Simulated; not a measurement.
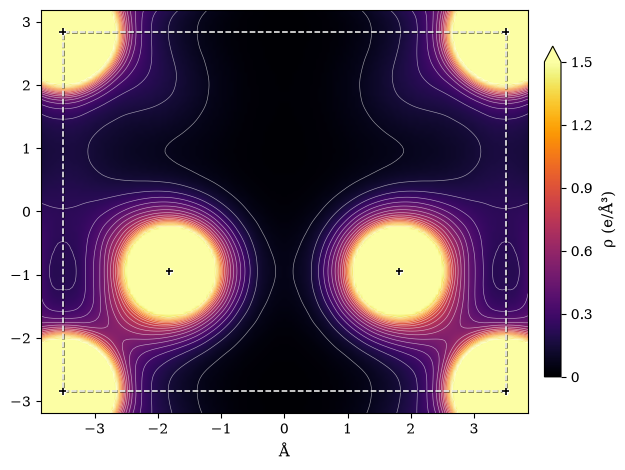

The valence charge density (pseudo) on a plane through atoms (crosses mark nuclei in the plane).

These are results of an electronic-structure code, DFT PBE+D3(BJ), scalar-relativistic, plane waves, PAW, not measurements.

Candidates:
A. AsW$_{12}$Se$_{23}$ (cell with a defect), a = 9.60 Å, b = 9.60 Å, c = 9.60 Å, α = 72.58°, β = 72.58°, γ = 72.58°. The program warned that a starting moment wasn't kept; spin-polarised, but the moments vanished.
B. WSe$_{2}$, a = 3.28 Å, b = 3.28 Å, c = 7.01 Å, α = 90.00°, β = 90.00°, γ = 120.00°. Space group P-6m2; a structure from a database of computed crystals, not necessarily the ambient phase.

### Which system is this?

Candidate B: WSe$_{2}$ on the (110) plane of the conventional cell, which holds W and Se. W–Se (2.53 Å): the density is about 0.55 e/Å³ at the midpoint.

Of two timed runs behind this, the shorter needed 36 s of wall time and the longer 5.1 min, on 2 to 4 threads of Intel Xeon 6975P-C (Granite Rapids) or Intel Xeon Platinum 8259CL (Skylake/Cascade Lake). Shared hosts; development build.
